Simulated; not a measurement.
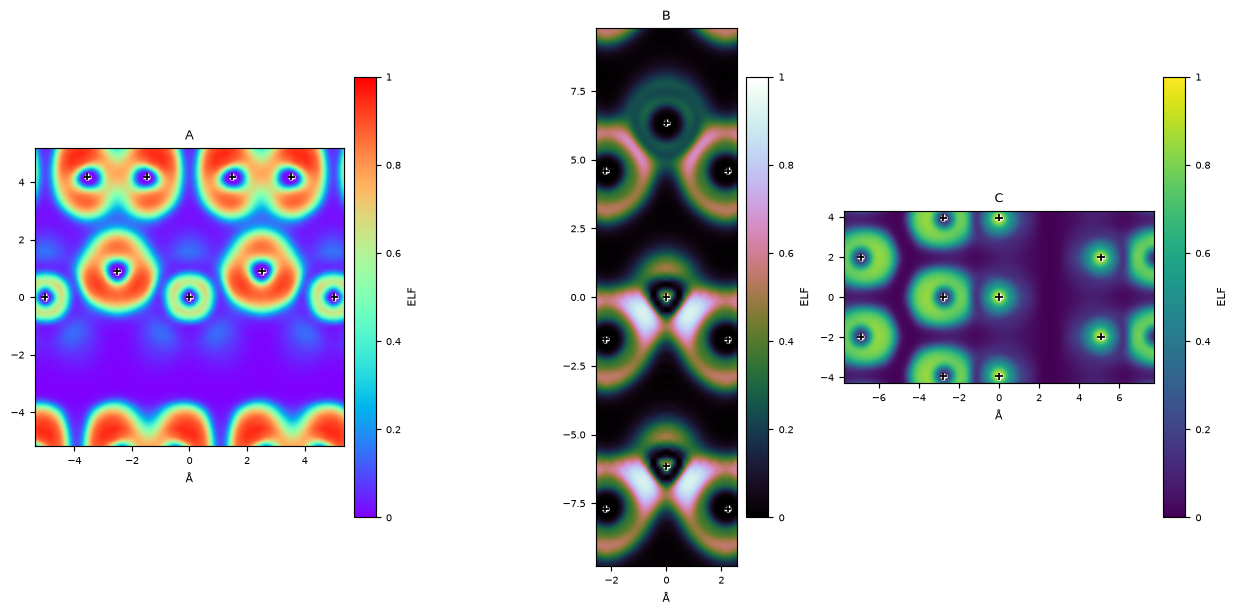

The electron localisation function of 3 systems, each on a plane through atoms (crosses mark nuclei in the plane).

These are results of DFT PBE, scalar-relativistic, plane waves, PAW, not measurements.

System 1: TiS₃, the (010) plane of the conventional cell. Space group P2₁/m; a structure taken from a database or generated by program, which may or may not match a known phase; computed without spin polarisation.

System 2: Al₅InSb₆, the (100) plane of the conventional cell. Space group P-4m2; a structure taken from a database or generated by program, which may or may not match a known phase.

```cif
data_structure
_symmetry_space_group_name_H-M 'P 1'
_symmetry_Int_Tables_number 1
_cell_length_a 4.4500
_cell_length_b 4.4500
_cell_length_c 18.8566
_cell_angle_alpha 90.000
_cell_angle_beta 90.000
_cell_angle_gamma 90.000
_cell_volume 373.41
loop_
_atom_site_label
_atom_site_type_symbol
_atom_site_fract_x
_atom_site_fract_y
_atom_site_fract_z
_atom_site_occupancy
Al1 Al 0.00000 0.00000 0.67344 1
Al2 Al 0.00000 0.00000 0.32656 1
Al3 Al 0.50000 0.50000 0.16319 1
Al4 Al 0.00000 0.00000 0.00000 1
Al5 Al 0.50000 0.50000 0.83681 1
In1 In 0.50000 0.50000 0.50000 1
Sb1 Sb 0.50000 0.00000 0.40721 1
Sb2 Sb 0.00000 0.50000 0.24483 1
Sb3 Sb 0.50000 0.00000 0.08159 1
Sb4 Sb 0.00000 0.50000 0.91841 1
Sb5 Sb 0.50000 0.00000 0.75517 1
Sb6 Sb 0.00000 0.50000 0.59279 1
```

System 3: CdSe, the (100) plane of the conventional cell. Space group Cmcm; a structure taken from a database or generated by program, which may or may not match a known phase.

```cif
data_structure
_symmetry_space_group_name_H-M 'P 1'
_symmetry_Int_Tables_number 1
_cell_length_a 3.9405
_cell_length_b 14.7585
_cell_length_c 3.9521
_cell_angle_alpha 90.000
_cell_angle_beta 90.000
_cell_angle_gamma 90.000
_cell_volume 229.84
loop_
_atom_site_label
_atom_site_type_symbol
_atom_site_fract_x
_atom_site_fract_y
_atom_site_fract_z
_atom_site_occupancy
Cd1 Cd 0.00000 0.32742 0.75000 1
Cd2 Cd 0.50000 0.82742 0.75000 1
Cd3 Cd 0.00000 0.67258 0.25000 1
Cd4 Cd 0.50000 0.17258 0.25000 1
Se1 Se 0.00000 0.13963 0.75000 1
Se2 Se 0.50000 0.63963 0.75000 1
Se3 Se 0.00000 0.86037 0.25000 1
Se4 Se 0.50000 0.36037 0.25000 1
```

Which map belongs to which system?

Panel A is system 1, TiS₃: the plane holds Ti and S. S–S (2.05 Å): the ELF peaks at about 0.75 between the atoms, as expected for a covalent bond. Panel B is system 2, Al₅InSb₆: the plane holds Al, In and Sb. Al–Sb (2.71 Å): the ELF peaks at about 0.90 between the atoms; a shared electron pair. Panel C is system 3, CdSe: the plane holds Cd and Se. Cd–Se (2.77 Å): the ELF is about 0.40 at the midpoint and 0.15 at its lowest between the atoms.

Wall-clock times: PBE cell relaxation (2 runs, 4 to 12 atoms), 66 s to 3.7 min each; PBE single point (8 atoms), 2.7 min. They ran on one thread of Intel Xeon Platinum 8259CL (Skylake/Cascade Lake) or Intel Xeon Platinum 8488C (Sapphire Rapids). Launch command: `dft run input.yaml --threads 1 --pin off --max-ram 2560MiB --backend cpu --events-out ev --progress --plain --runs-dir out`. This isn't a like-for-like benchmark. The hosts were shared with other jobs. The program was a development build.
